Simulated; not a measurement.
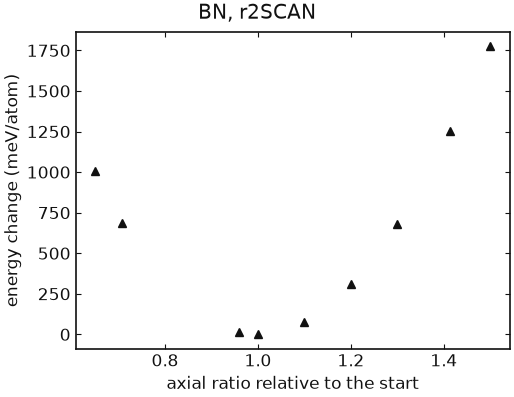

The plot gives the computed energy change against relative axial ratio for BN, space group F-43m (No. 216).

Starting cell:
```yaml
crystal:
  lattice:
    - [0.00000, 1.80481, 1.80481]
    - [1.80481, 0.00000, 1.80481]
    - [1.80481, 1.80481, 0.00000]
  atoms:
    - { symbol: B, position: [0.00000, 0.00000, 0.00000] }
    - { symbol: N, position: [0.75000, 0.75000, 0.75000] }
```

Computed with an electronic-structure code: deformation of a crystal at fixed volume, lengths along the axis scaled against those across it, fractional coordinates fixed, by plane-wave density functional theory with PAW datasets, free energies less that of the undisturbed cell; scalar-relativistic. Level: r2SCAN, no spin polarisation.

| setting | value |
| --- | --- |
| wave cutoff | 500 eV |
| k mesh | 12×12×12 |
| occupations | Gaussian |
| smearing width | 0.05 eV |
| k shift | (0, 0, 0) (mesh steps) |
| start | relaxed |
| path | tetragonal |
| axis direction | (0, 0, 1) (Cartesian unit vector) |

The points at relative axial ratio 0.780, 0.850, 0.920 and 1.050 are left out of the plot. What values does the calculation give there?

| axial ratio relative to the start | energy change (meV/atom) |
| --- | --- |
| 0.780 | 384 |
| 0.850 | 178 |
| 0.920 | 51 |
| 1.050 | 20 |

Run times: 13 of the runs behind this (r2SCAN single point; inputs of 2 atoms) needed 0.91 to 2.5 s of wall time each (median 1.9 s), on one thread of Intel Xeon 6975P-C (Granite Rapids). Launch command: `dft run input.yaml --threads 1 --pin off --max-ram 2560MiB --backend cpu --events-out ev --progress --plain --runs-dir out`. The hosts were shared with other jobs. The program was a development build.
